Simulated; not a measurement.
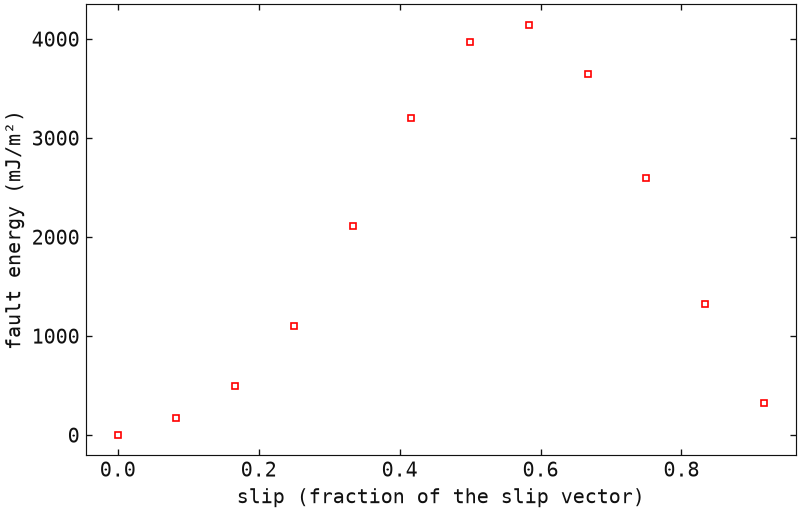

The plot gives the computed fault energy against slip for Al₂O₃, space group Pnnm (No. 58).

Structure:
```yaml
crystal:
  lattice:
    - [0.00000, 0.00000, -2.97459]
    - [-4.59259, 0.00000, 0.00000]
    - [0.00000, 9.57312, 0.00000]
  atoms:
    - { symbol: Al, position: [0.50000, 0.58612, 0.74650] }
    - { symbol: Al, position: [0.50000, 0.41388, 0.08450] }
    - { symbol: Al, position: [0.00000, 0.08612, 0.58450] }
    - { symbol: Al, position: [0.00000, 0.91388, 0.24650] }
    - { symbol: O, position: [0.50000, 0.26844, 0.63819] }
    - { symbol: O, position: [0.00000, 0.00000, 0.41550] }
    - { symbol: O, position: [0.00000, 0.23156, 0.13819] }
    - { symbol: O, position: [0.00000, 0.76844, 0.69281] }
    - { symbol: O, position: [0.50000, 0.73156, 0.19281] }
    - { symbol: O, position: [0.50000, 0.50000, 0.91550] }
```

How it was computed, with an electronic-structure code: rigid slide of a crystal across a plane by tilting cell vector c, one fault a cell, unrelaxed, by plane-wave density functional theory with PAW datasets, free energies less that of the undisturbed cell; scalar-relativistic. Level: LDA, no spin polarisation.

- wave cutoff: 420 eV
- k mesh: 8×5×3
- occupations: Gaussian
- smearing width: 0.05 eV
- k shift: (0, 0, 0) (mesh steps)
- start: relaxed
- height of the cut: 0 (fraction of cell vector c)
- slip vector: (0, 1) (multiples of cell vectors a and b)

From this curve and the settings, what does the calculation give for the shear traction and gap on the k mesh at the same points?

The shear traction goes from 0.00 GPa at slip 0.0000 to −17.96 GPa at 0.9167, not monotonically, with a high of 29.45 GPa at 0.3333 and a low of −32.26 GPa at 0.7500. The gap on the k mesh is zero at slip 0.5000 and 0.5833 and open elsewhere, at most 3.475 eV at 0.0833.

```tsv
slip (fraction of the slip vector)	shear traction (GPa)	gap on the k mesh (eV)
0.0000	0.00	3.474
0.0833	7.07	3.475
0.1667	10.70	3.166
0.2500	21.62	2.278
0.3333	29.45	1.191
0.4167	25.96	0.262
0.5000	12.82	0.000
0.5833	-4.06	0.000
0.6667	-21.33	0.204
0.7500	-32.26	1.089
0.8333	-32.03	2.097
0.9167	-17.96	2.962
```

Limits of the calculation: gap closes along the scan on a mesh chosen for the insulator; odd k mesh can miss points on the zone edge.

Time and hardware: 12 of the runs behind this (LDA single point; inputs of 10 atoms) took 3.1 to 6.4 s of wall time each (median 5.2 s), on 2 threads of Intel Xeon Platinum 8488C (Sapphire Rapids). Launch command: `dft run input.yaml --threads 2 --pin off --max-ram 5120MiB --backend cpu --events-out ev --progress --plain --runs-dir out`. The hosts were shared with other jobs. The program was a development build.
